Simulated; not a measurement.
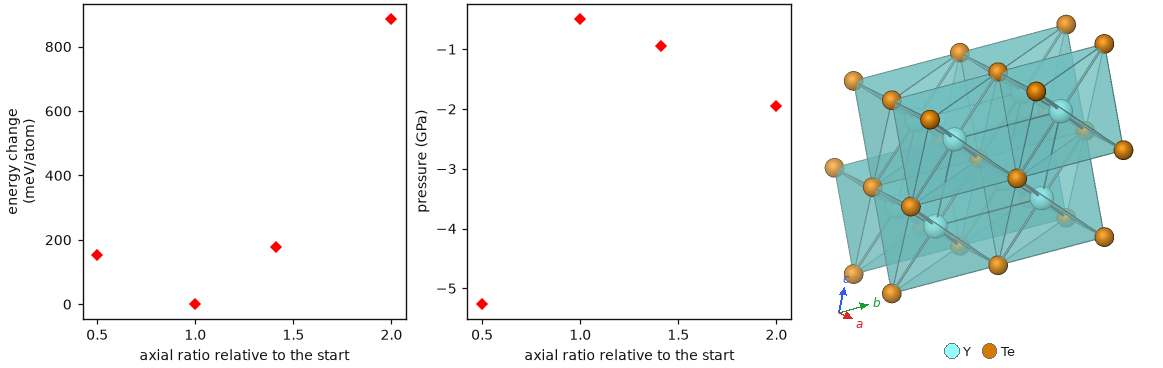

Plotted: energy change and pressure against relative axial ratio for YTe, space group Fm-3m (No. 225). The cell is drawn beside the plot.

Structure:
```xyz
2
Lattice="0.0000 3.0475 3.0475 3.0475 0.0000 3.0475 3.0475 3.0475 0.0000" Properties=species:S:1:pos:R:3 pbc="T T T"
Y     0.0000    0.0000    0.0000
Te    3.0475    3.0475    3.0475
```

Method: deformation of a crystal at fixed volume, lengths along the axis scaled against those across it, fractional coordinates fixed, by plane-wave density functional theory with PAW datasets, free energies less that of the undisturbed cell, pressure positive in compression; scalar-relativistic. Level: PBEsol, no spin polarisation.

- wave cutoff: 420 eV
- k mesh: 16×16×16
- occupations: Gaussian
- smearing width: 0.15 eV
- k shift: (0, 0, 0) (mesh steps)
- start: as given
- path: trigonal
- axis direction: (0.5774, 0.5774, 0.5774) (Cartesian unit vector)

The point at relative axial ratio 0.71 is left out of the plot. What does the calculation give there?

```
axial ratio relative to the start  energy change (meV/atom)  pressure (GPa)
                             0.71                       139          -1.818
```

Limits of the calculation: reference crystal is not relaxed.

Run times: 5 of the runs behind this (PBEsol single point; inputs of 2 atoms) took 10 to 44 s of wall time each (median 35 s), on one thread of Arm Neoverse V2 (where recorded). Some hosts were shared, and the program was a development build.
